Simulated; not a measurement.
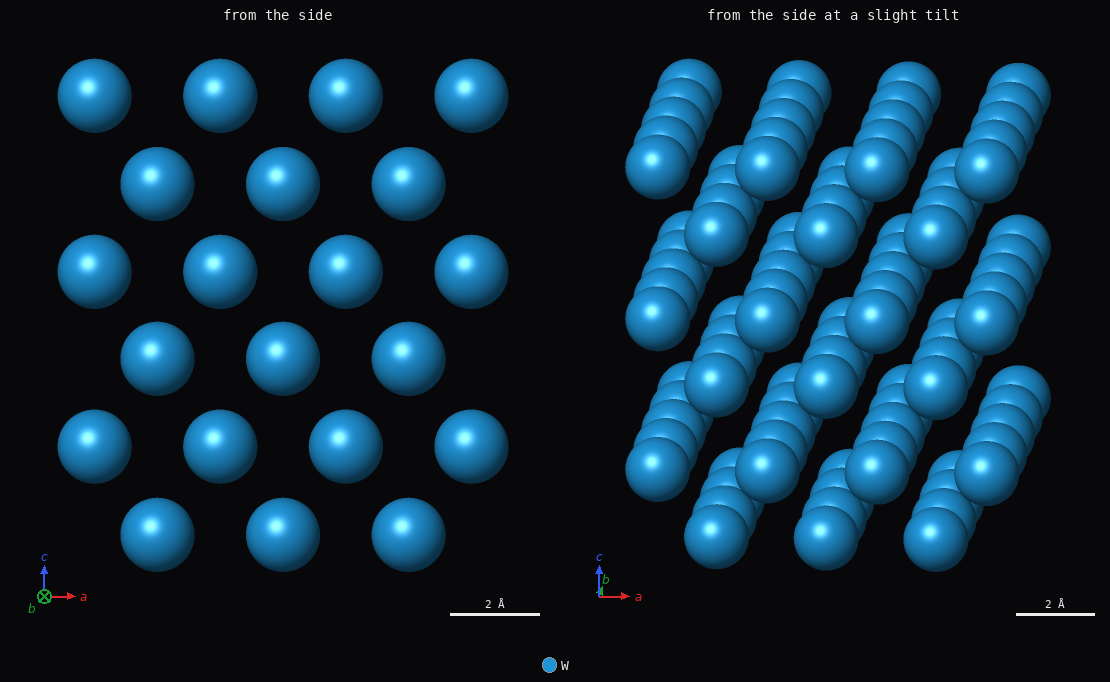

A spheres-only picture of a periodic slab, seen from the side and from the side at a slight tilt. The surface normal points up in side views; the vacuum is left out. 3×4 cells are drawn in the plane, with atoms at the edges repeated.

The cell holds 6 W. The slab was cut from bulk W (Fm-3m).

**What is the thickness of the slab?**

About 10 Å from the lowest to the highest atom.

**What is the stacking of atomic planes, top to bottom?**

Six planes: W / W / W / W / W / W.

**Give the Miller indices of the face.**

(1 0 0).

Electronic-structure method: DFT PBEsol, scalar-relativistic, plane waves, PAW. Parameters: an energy cutoff of 420 eV, a 12×12×1 sampling of the Brillouin zone, Gaussian smearing of 0.1 eV, no spin polarisation.

**What is the work function on either side?**

4.71 eV on both faces.

The structure was taken from a structure as deposited in the Crystallography Open Database, from which, or from its relaxed cell, a slab was cut. The atoms were relaxed in a fixed cell with the program, DFT PBEsol, scalar-relativistic, plane waves, PAW.

Run time: the PBEsol relaxation behind this (6 atoms in its input) took 2 min on one thread (processor not recorded). The program was a development build.
